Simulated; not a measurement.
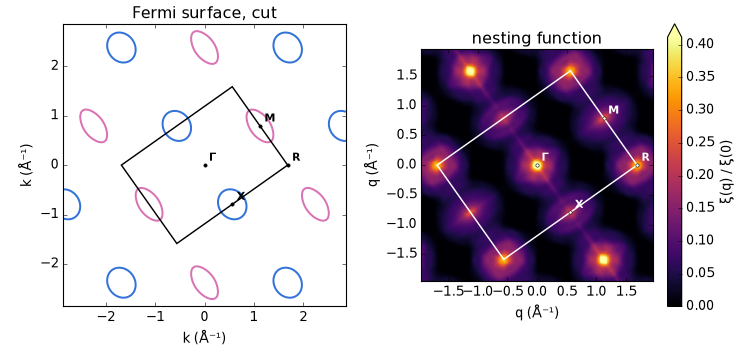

HfRu (Pm-3m): a cut of the Fermi surface and the nesting function ξ(q) = Σ δ(ε_k) δ(ε_k+q) over all sheets (each δ a Gaussian as wide as the level changes between mesh points, at least 0.03 eV; heights depend on it), both in the plane through Γ, R and M.

All numbers here come from an electronic-structure code, DFT PBE, scalar-relativistic, plane waves, PAW; levels and slopes on a dense k mesh at the converged density. No spin polarisation. k mesh for the levels: 34×34×34. Cell and positions as given, without relaxation.

### Where is the strongest nesting away from q = 0?

The highest maximum lies at R, at q = (−0.50, −0.50, −0.50) in units of the primitive reciprocal vectors. It reaches 0.37 of the value at q = 0, against a mean of 0.05. A peak of ξ alone doesn't prove an instability there.

Spin-orbit coupling is left out; with Hf and Ru it can split, shift or remove sheets. A band edge lies within 0.03 eV of the Fermi level, so pockets and density of states there aren't settled. Necks and pockets thinner than about two mesh steps aren't resolved, so separate pockets may in truth be joined.

Timing: the run behind this (2 atoms in its input) needed 45 s (wall time) on one thread of Arm Neoverse V2. Launch command: `dft run input.yaml --threads 1 --pin off --max-ram 3072MiB --backend cpu --events-out ev --progress --plain --runs-dir out`. The host was shared with other jobs. The program was a development build.
